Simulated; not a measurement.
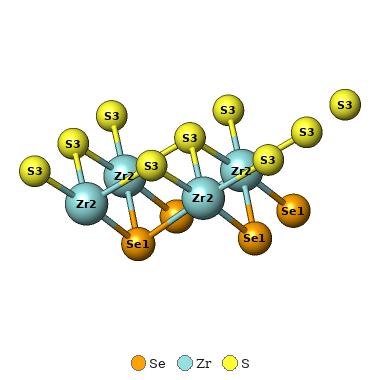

The system is a two-dimensional sheet of ZrSeS (3 atoms in the cell); the picture shows the reference structure. The lattice constant and the thickness of a sheet are varied, nothing relaxed. The first coordinate is: lattice constant a of the sheet (both vectors scaled alike); the second: thickness: height of S3 above Se1, all heights scaled alike. Grid: 7 × 7 points. Points are written as (first, second). Energies: meV/atom, counted from the lowest grid point. Computed with DFT PBE+D3(BJ), scalar-relativistic, plane waves, PAW. Settings: cutoff 420 eV, k-mesh 12×12×1, gaussian smearing 0.02 eV, no spin polarisation.

Its coordinates:

```yaml
crystal:
  lattice:
    - [3.70100, 0.00000, 0.00000]
    - [-1.85050, 3.20516, 0.00000]
    - [0.00000, 0.00000, 32.10592]
  atoms:
    - { symbol: Se, position: [0.33333, 0.66667, 0.45248] }
    - { symbol: Zr, position: [0.66667, 0.33333, 0.50382] }
    - { symbol: S, position: [0.00000, 0.00000, 0.54744] }
```

Range: lattice constant a of the sheet (both vectors scaled alike) from 3.405 to 3.997 Å; thickness: height of S3 above Se1, all heights scaled alike from 2.732 to 3.366 Å.

### Predict the map.

The lowest grid point is at (3.701 Å, 3.049 Å). No other kind of well shows on this grid. The highest grid point, (3.405 Å, 2.732 Å), lies 586 meV/atom above the lowest. Round the minimum the valley is strongly tilted: raising the first coordinate shifts the best value of the second coordinate downwards (coupling k₁₂/√(k₁₁k₂₂) about 0.6).

| second ↓, first → | 3.405 | 3.503 | 3.602 | 3.701 | 3.799 | 3.898 | 3.997 |
| --- | --- | --- | --- | --- | --- | --- | --- |
| 3.366 | 149 | 84 | 64 | 85 | 142 | 231 | 345 |
| 3.260 | 156 | 68 | 31 | 39 | 86 | 166 | 274 |
| 3.154 | 187 | 74 | 17 | 10 | 45 | 116 | 215 |
| 3.049 | 241 | 102 | 24 | 0 | 21 | 80 | 170 |
| 2.943 | 326 | 157 | 54 | 10 | 15 | 60 | 138 |
| 2.837 | 440 | 239 | 109 | 42 | 27 | 56 | 121 |
| 2.732 | 586 | 349 | 189 | 95 | 58 | 68 | 118 |

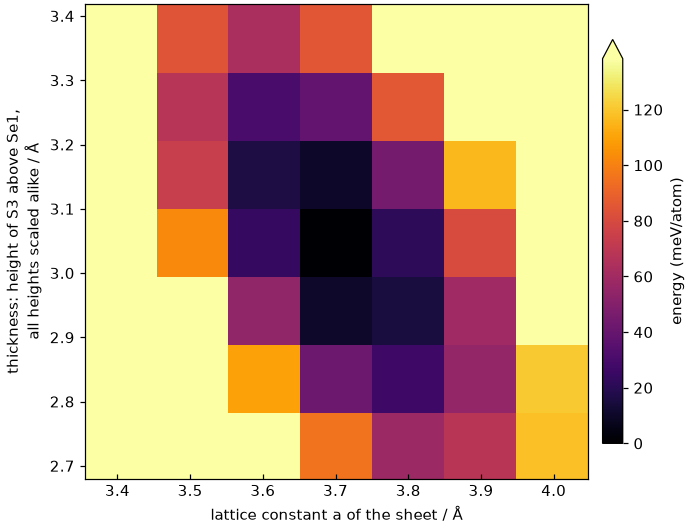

The picture shows one coloured cell a grid point, one colour for all values above the top of the scale.

Each point was launched as `dft run input.yaml --threads 1 --pin off --max-ram 3072MiB --backend cpu --events-out ev --progress --plain --runs-dir out`. The whole map (49 points run) took 12 min on 1 thread of Arm Neoverse V1, with other jobs on the host.
